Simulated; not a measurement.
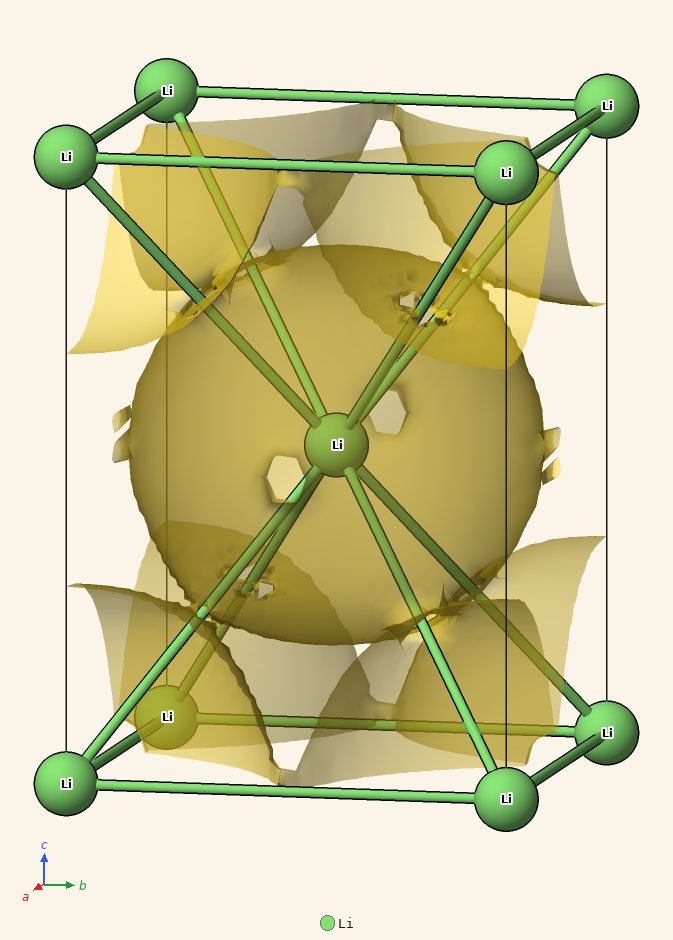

*Li. Isosurface of the electron localisation function at 0.55 (yellow), seen slightly off an axis. Core shells and regions of very low density are left out. Sticks mark near contacts.*

Space group Immm; changed on purpose from its base cell (strain +0.0150 x Voigt [0, 0, 0, 0, 1, 0], atoms carried along); computed without spin polarisation.

Computed with DFT PBEsol, scalar-relativistic, plane waves, PAW.

Question: Describe the localisation domains.

Answer: The ELF exceeds this value in one network that runs through the whole crystal, counted in one cell of 2 atoms. Regions shared between cells count once. There are no localised bonds or lone pairs at this value.

Values along some short contacts:
Li–Li (3.09 Å): the ELF reaches about 0.55 near the midpoint. Li–Li (3.14 Å): the ELF reaches about 0.55 near the midpoint.

Question: Does the calculation make it a metal, or give it a gap?

Answer: It is metallic or semimetallic at this level of theory: no gap opens.

Time and hardware: the PBEsol single point behind this needed 9.3 s of wall time on one thread of Arm Neoverse V1, with a peak memory of 0.4 GiB. Command: `dft run input.yaml --threads 1 --pin off --max-ram 2560MiB --backend cpu --events-out ev --progress --plain --runs-dir out`. The host was shared with other jobs. The program was a development build.
